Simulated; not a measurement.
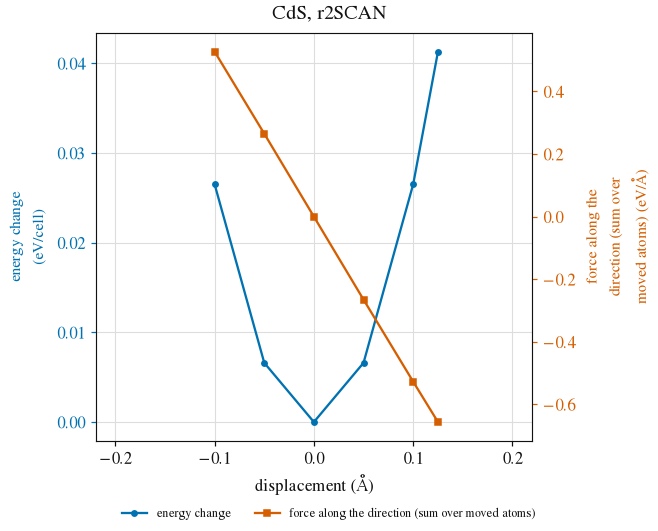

Plotted: energy change and force along the direction (sum over moved atoms) against displacement for CdS, space group F-43m (No. 216).

Structure:
```xyz
2
Lattice="0.0000 2.9100 2.9100 2.9100 0.0000 2.9100 2.9100 2.9100 0.0000" Properties=species:S:1:pos:R:3 pbc="T T T"
Cd    0.0000    0.0000    0.0000
S     4.3650    4.3650    4.3650
```

Method: all atoms of one element of a crystal moved along a line, all else fixed, by plane-wave density functional theory with PAW datasets, free energies less that of the undisturbed cell; scalar-relativistic. Level: r2SCAN, no spin polarisation.

| setting | value |
| --- | --- |
| wave cutoff | 500 eV |
| k mesh | 8×8×8 |
| occupations | Gaussian |
| smearing width | 0.05 eV |
| k shift | (0, 0, 0) (mesh steps) |
| start | as given |
| moved element | Cd |
| direction | (0, 1, 0) (Cartesian unit vector) |

The points at displacement −0.15, −0.05, 0.1 and 0.2 follow from computed ones by symmetry.

The points at displacement −0.200 Å, −0.150 Å, 0.150 Å, 0.175 Å and 0.200 Å are left out of the plot. What values does the calculation give there?

| displacement (Å) | energy change (eV/cell) | force along the direction (sum over moved atoms) (eV/Å) |
| --- | --- | --- |
| −0.200 | 0.1047 | 1.03 |
| −0.150 | 0.0593 | 0.78 |
| 0.150 | 0.0593 | −0.78 |
| 0.175 | 0.0804 | −0.91 |
| 0.200 | 0.1047 | −1.03 |

Keep in mind: reference crystal is not relaxed.

Time and hardware: 7 of the runs behind this (r2SCAN single point; inputs of 2 atoms) needed 6.2 to 18 s of wall time each (median 18 s), on one thread of Arm Neoverse V1 (where recorded). Some hosts were shared, so the times are rough. The program was a development build.
